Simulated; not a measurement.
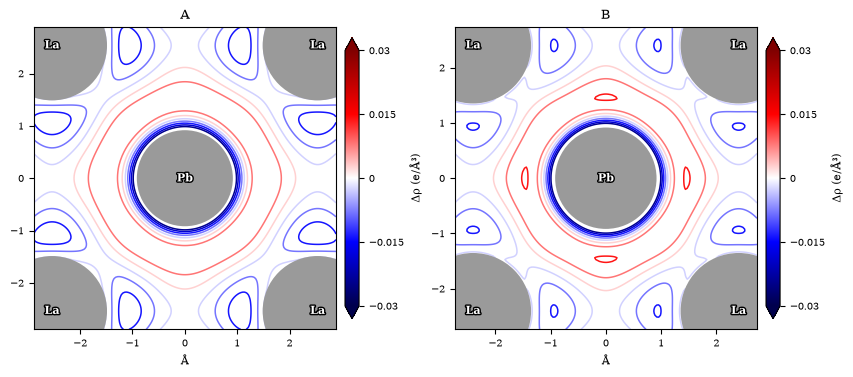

La$_{3}$Pb: deformation density on the (001) plane of the conventional cell at two volumes, with the same fractional coordinates and one colour scale. Grey discs cover the cores.

Space group Pm-3m. The cell comes from a database of computed structures, not from a measurement.

These are results of DFT PBE, scalar-relativistic, plane waves, PAW, not measurements.

### Which panel is the larger cell, by how much, and what changes?

A is the larger cell: B has 85 % of the volume of A.
From A to B, La–Pb goes from 3.59 to 3.40 Å, and Δρ at its midpoint from +0.007 to +0.008 e/Å³.
The pressure is 0.4 GPa in A and 10.0 GPa in B.
The rearranged charge is 0.18 e an atom in A and 0.18 e in B.

Run times: 23 s (base cell) and 22 s (scaled cell), on 1 thread of Intel(R) Xeon(R) Platinum 8559C (Emerald Rapids) (shared host).
